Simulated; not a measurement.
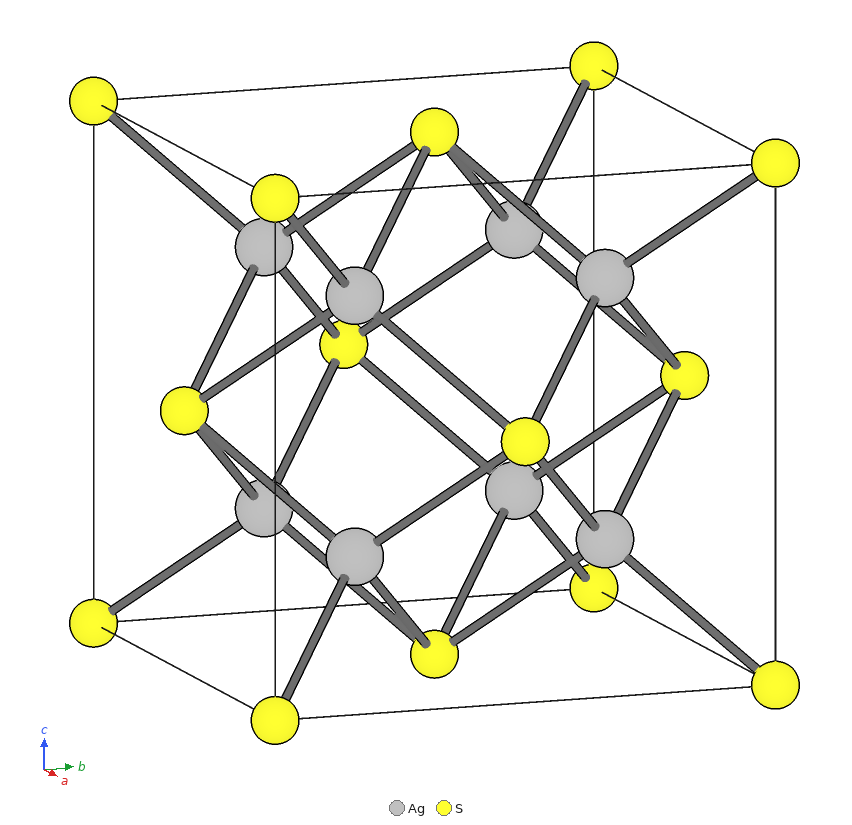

Drawn in the ball-and-stick manner and seen slightly off an axis. One conventional unit cell is framed, with atoms on its boundary repeated.

Find the formula by counting the atoms in the cell.

Answer. Ag2S. The cell holds 8 Ag, 4 S, counting shared atoms by their share.

State the lattice type.

Answer. Face-centred cubic.

Which of the 230 space groups is it?

Answer. Fm-3m (No. 225), with Ag on 8c and S on 4a.

Name the structure type.

Answer. Antifluorite.

Describe the coordination of Ag.

Answer. Each Ag has four S in a tetrahedral arrangement.

Provenance: a structure listed in the Materials Project. Earlier steps of the study may have refined or changed the cell and positions. A calculation with the program used it as input.

At this level of theory the cell isn't at rest (stretched, at -9 GPa), so its distances can differ from those at equilibrium, the more so the softer the solid.

Cost: the PBE single point behind this (3 atoms in its input) needed 9.9 s of wall time on one thread (processor not recorded). Launch command: `dft run input.yaml --threads 1 --pin off --max-ram 1331MiB --backend cpu --events-out ev --progress --plain --runs-dir out`. The program was a development build.
